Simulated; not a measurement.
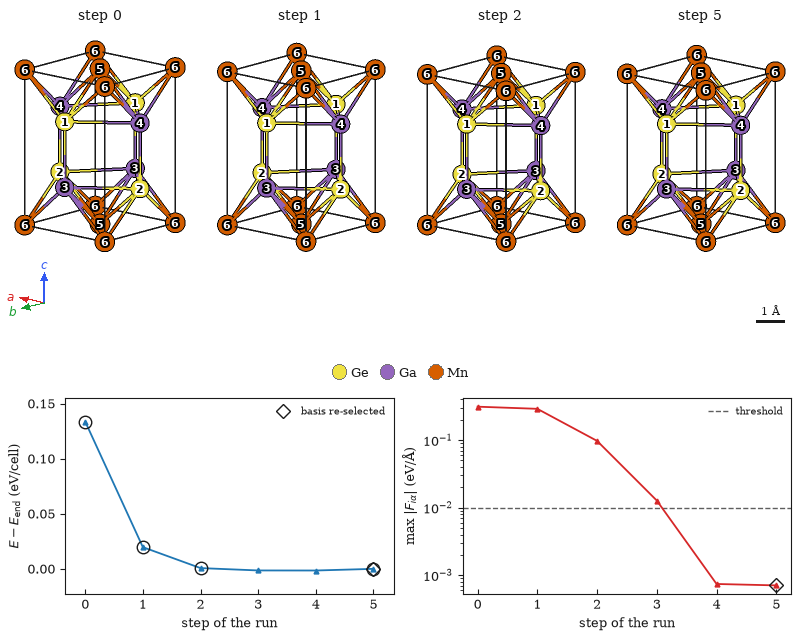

Frames of a relaxation of a crystal of MnGaGe (set up in P4/nmm), marked on the history of the run. Style: ball-and-stick. Shown: the cell of the calculation, from a free direction.

The run lets cell and atoms move.

All numbers below come from an electronic-structure code, Kohn-Sham DFT of a periodic cell, PBEsol, built-in PAW.

Input file:
```yaml
crystal:
  lattice:
    - [3.945957, 0.0, 0.0]
    - [0.0, 3.945957, 0.0]
    - [0.0, 0.0, 5.910882]
  atoms:
    - { symbol: Ge, position: [0.5, 0.0, 0.719053] }
    - { symbol: Ge, position: [0.0, 0.5, 0.280947] }
    - { symbol: Ga, position: [0.5, 0.0, 0.296227] }
    - { symbol: Ga, position: [0.0, 0.5, 0.703773] }
    - { symbol: Mn, position: [0.5, 0.5, 0.0], spin: 4.0 }
    - { symbol: Mn, position: [0.0, 0.0, 0.0], spin: 4.0 }
hamiltonian:
  xc: pbesol
  pseudopotentials: { kind: paw }
magnetization:
  spin_polarized: true
kpoints:
  mp_grid: { grid: [7, 7, 5] }
scf:
  occupations: { method: fermi_dirac, width: 0.05 }
output:
  forces: true
  stress: true
  eigenvalues: true
relax:
  f_tol: 0.01
  max_steps: 40
  cell: { stress_tol: 0.05 }
```

Launched with:
```bash
dft run input.yaml --threads 2 --pin off --max-ram 5632MiB --backend cpu --events-out ev --progress --plain --runs-dir out
```

Q: What happens along the run?

A: The largest moves relative to the cell, 0.028 Å, are those of Ge1 and Ge2. Ge1 goes along +c. By element the largest moves are Ge 0.028 Å, Ga 0.019 Å. Mn stays in place. The volume changes by −5.9 %, with a = b 3.946 → 3.879 Å (−1.7 %), c 5.911 → 5.752 Å (−2.7 %). Near-neighbour distances that change, for instance: Ge1–Mn5 2.579 → 2.507 Å, Ga3–Mn5 2.638 → 2.570 Å, Mn5–Mn6 2.790 → 2.743 Å, Ge1–Ga4 2.792 → 2.745 Å. The space group stays P4/nmm (No. 129). Over 4 accepted moves (5 points after the start) the energy falls by 0.134 eV per cell of the calculation. The largest force component goes from 0.31 to 0.00071 eV/Å. Pressure: −6.20 GPa at the start and 0.00 GPa at the end. At 1 point the geometry stayed and the basis and grid were re-selected for the new cell (energy shift of 1.5 meV per cell of the calculation at most each time). Cost: 62 s on 2 threads of Intel(R) Xeon(R) Platinum 8488C (Sapphire Rapids), with other jobs on the host, peak memory 0.65 GiB. Energy changes below include the shifts from bases selected anew. From step 0 to 1: volume −4.9 %, energy −0.114 eV per cell of the calculation. From step 1 to 2: Ge atoms move most (0.03 Å), volume −1.7 %, energy −19.0 meV per cell of the calculation. From step 2 to 5: volume +0.6 %, energy −0.7 meV per cell of the calculation.

Limits of the set-up: only the magnetic order of this start and cell was tried (total moment 3.4 μB per cell).
